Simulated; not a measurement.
Crystal: TiO, the input geometry of an electronic-structure calculation (not necessarily at equilibrium).

```
Ti O
1.0
     4.29300    0.00000    0.00000
     0.00000    4.29300    0.00000
     0.00000    0.00000    4.29300
Ti O
4 4
Cartesian
  0.0000 0.0000 0.0000
  0.0000 2.1465 2.1465
  2.1465 0.0000 2.1465
  2.1465 2.1465 0.0000
  0.0000 2.1465 0.0000
  0.0000 0.0000 2.1465
  2.1465 2.1465 2.1465
  2.1465 0.0000 0.0000
```

Q: What does its first Brillouin zone look like, and which path through it is standard?

A: It has a face-centred cubic lattice (cF; extended symbol cF2). The zone is a truncated octahedron in its combinatorial type: 14 faces (6 with 4 edges, 8 with 6 edges), 36 edges, 24 vertices. Path: Γ–X–U | K–Γ–L–W–X.

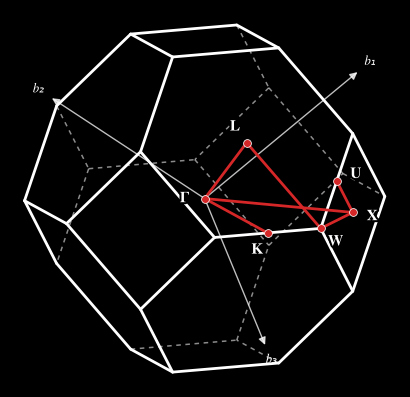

Labels and path follow the convention of Hinuma et al. (2017), as computed by seekpath; the arrows show the directions of the reciprocal primitive vectors b₁, b₂, b₃, in which coordinates are given; lengths include the factor 2π.

```
point   k₁   k₂   k₃  length of k (1/Å)
    Γ    0    0    0              0.000
    X  1/2    0  1/2              1.464
    L  1/2  1/2  1/2              1.268
    W  1/2  1/4  3/4              1.636
    K  3/8  3/8  3/4              1.552
    U  5/8  1/4  5/8              1.552
```

The calculation behind this (4 atoms in its input) took 11 s of wall time on 2 threads (processor not recorded). The program was a development build.
